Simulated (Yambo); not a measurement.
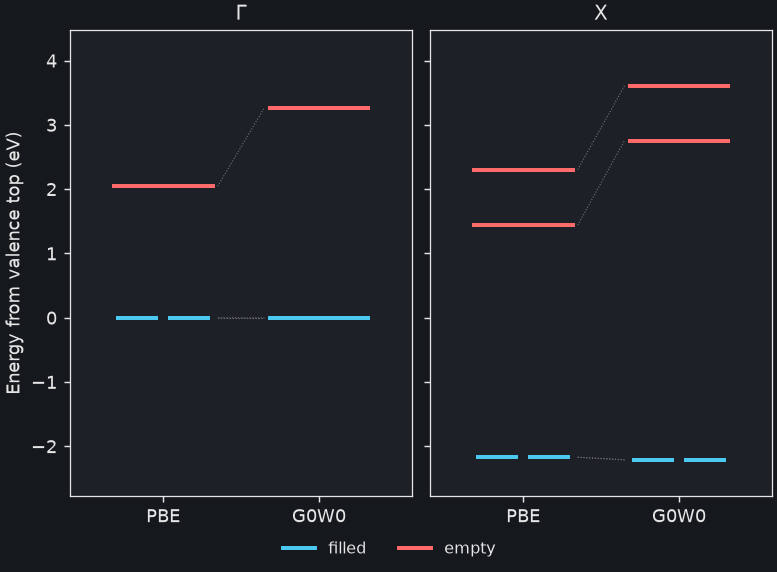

Levels at Γ and X in PBE and in G0W0, each set counted from its own valence top. Only the states that were corrected are drawn, so degenerate partners can be missing.

System: zincblende AlAs, space group F-43m (No. 216), 2 atoms in the primitive cell; cubic a = 5.661 Å. Starting point: PBE, PseudoDojo 0.4.1 SR PBE standard, no spin polarisation, no spin-orbit coupling, 4×4×4 k mesh, 1143 eV cutoff, fixed occupations (Yambo 5.3.0). Many-body step: G0W0 with frequency dependence of W plasmon pole, bands in the response 159, bands in the self-energy 159, cutoff of the response matrix 6 Ry and cutoff of exchange and Vxc 84 Ry.

Question: What does G0W0 do to the gap?

Answer: Over the k points that were corrected, the smallest gap goes from 1.44 eV in PBE (Γ to X) to 2.75 eV in G0W0 (Γ to X), a change of +1.31 eV (+91 %).

Question: What are the quasiparticle weights at the band edges?

Answer: The quasiparticle weight (renormalisation factor) lies between 0.78 and 0.81 for the top filled and first empty levels.

Question: Is the correction a rigid shift of the empty levels?

Answer: Counted from the valence top, the lowest empty level moves by +1.22 eV at Γ and +1.31 eV at X: a spread of 0.09 eV on a mean of 1.27 eV, so one scissor shift describes this level well. Only two empty levels a point were corrected, so a higher one could drop under them.

```
k point  PBE direct gap (eV)  G0W0 direct gap (eV)
      Γ                 2.05                  3.27
      X                 3.61                  4.96
```

The k mesh is coarse (spacing up to 0.48 Å⁻¹), so the values aren't converged. The potentials hold a filled d shell without the s and p states of that shell, which can shift GW gaps by tenths of an eV, either way. Spin-orbit coupling is left out, which matters for As. Bands, cutoffs and mesh are finite, so these values aren't at the basis limit.

Timing: the Yambo run behind this (2 atoms in its input) took 1.7 min of wall time on one thread of AMD EPYC 9R45 (Zen 5). The host was shared with other jobs. The ground-state run before it isn't counted.
